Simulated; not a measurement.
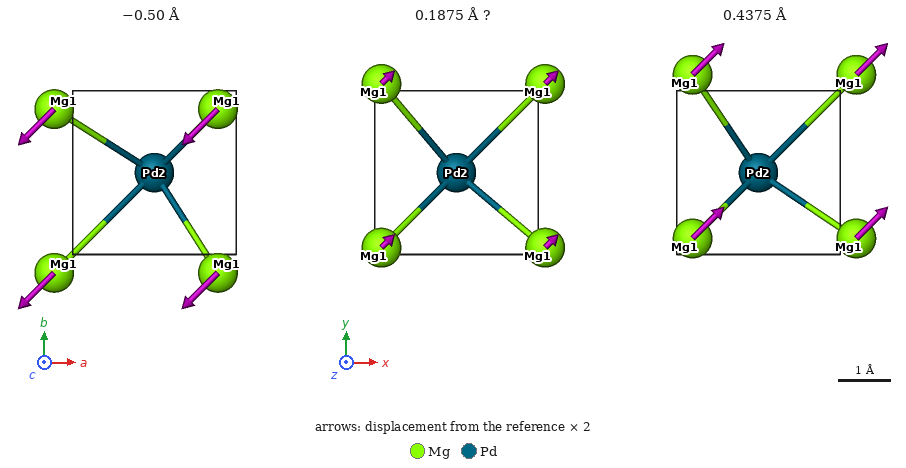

Solid MgPd (Pm-3m): the whole Mg sublattice is shifted rigidly, along Cartesian [1 1 0], all else fixed. A ball-and-stick model of the cell of the calculation, seen along the c axis. Purple arrows: displacements from the reference.

The calculation used DFT r2SCAN, scalar-relativistic, plane waves, PAW. (plane-wave cutoff 500 eV; k-point mesh 16 × 16 × 16; occupations gaussian; smearing width 0.15 eV; no spin polarisation). Energies (free energies at the smearing named) are counted from the cell as listed in its source, which wasn't relaxed.

```tsv
displacement (Å)	energy change (meV/cell)
−0.5000	611
−0.2500	138
0.0000	0
0.1250	33
0.1875	?
0.3125	219
0.3750	324
0.4375	453
```

Question: Fill in the missing row.

Answer: A straight line between the two neighbours gives 95 meV/cell. A cubic through the four nearest rows (0.0000, 0.1250, 0.3125, 0.3750) gives, with Lagrange weights, (−0.1000)(0) + (0.7500)(33) + (0.6000)(219) + (−0.2500)(324) = 75 meV/cell. The calculation gives 76 meV/cell, so the cubic is 1 meV/cell too low and the straight line 19 meV/cell too high, as the curve bends upwards here.

The whole profile:

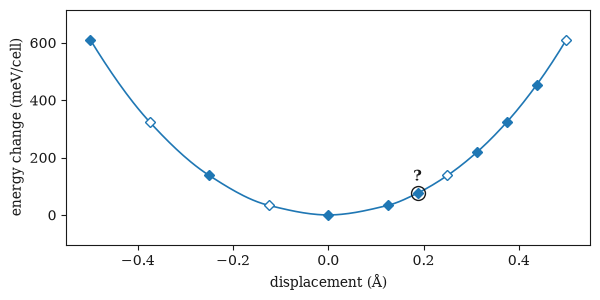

Cost: 8 of the runs behind this (r2SCAN single point; inputs of 2 atoms) took 12 to 81 s of wall time each (median 68 s), on one thread of Arm Neoverse V2. Launch command: `dft run input.yaml --threads 1 --pin off --max-ram 2560MiB --backend cpu --events-out ev --progress --plain --runs-dir out`. The hosts were shared, and the program was a development build.
